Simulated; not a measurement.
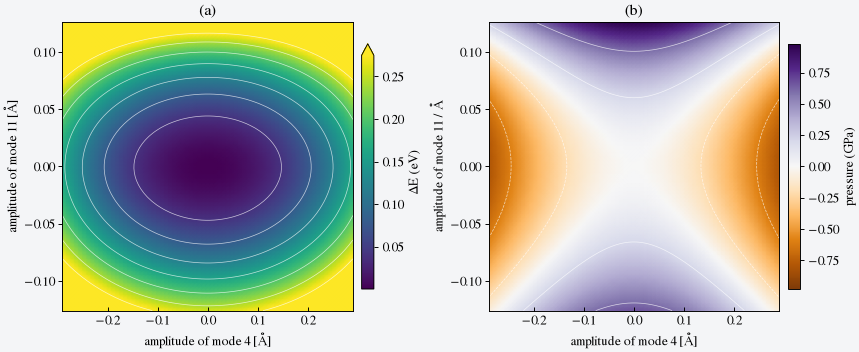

GaP (R-3m, No. 166; 4 atoms in the cell). The energy is mapped over two normal modes frozen in (zone-centre modes of the 4-atom cell of this scan). First axis: amplitude of mode 4 (72 cm⁻¹), largest displacement. Second axis: amplitude of mode 11 (352 cm⁻¹), largest displacement. Nothing is relaxed (the cell and all other modes fixed). The scan uses a 5 × 5 grid; 15 points were computed and 10 follow by symmetry. Points are written as (first, second). Energies are in eV per cell, from the lowest grid point. The band gap closes in part of the range. All numbers below come from DFT PBE, scalar-relativistic, plane waves, PAW. Settings: cutoff 420 eV, k-mesh 9×9×9, gaussian smearing 0.05 eV, no spin polarisation.

Panel (a) is the energy; panel (b) is the computed pressure, in GPa.

In the figure: a smooth colour map with a few white contour lines, one colour for all values above the top of the scale. Between grid points the surface is interpolated.

Question: How does the pressure vary over the map, and what is it at the lowest grid point?

Answer: It runs from −0.80 GPa at (−0.290 Å, 0.000 Å) to 0.98 GPa at (0.000 Å, 0.126 Å). At the lowest grid point, (0.000 Å, 0.000 Å), it is 0.00 GPa.

```tsv
second ↓, first →	−0.290	−0.145	0.000	0.145	0.290
0.126	0.24	0.76	0.98	0.76	0.24
0.063	−0.57	−0.01	0.22	−0.01	−0.57
0.000	−0.80	−0.23	0.00	−0.23	−0.80
−0.063	−0.60	−0.04	0.18	−0.04	−0.60
−0.126	−0.09	0.45	0.66	0.45	−0.09
```

PAW datasets: the set soft_1.

Timing: the run behind this (4 atoms in its input) took 18 min of wall time on one thread of Arm Neoverse N1. Launch command: `dft run input.yaml --threads 1 --pin off --max-ram 2048MiB --backend cpu --events-out ev --progress --plain --runs-dir out`. The host was shared, and the program was a development build.
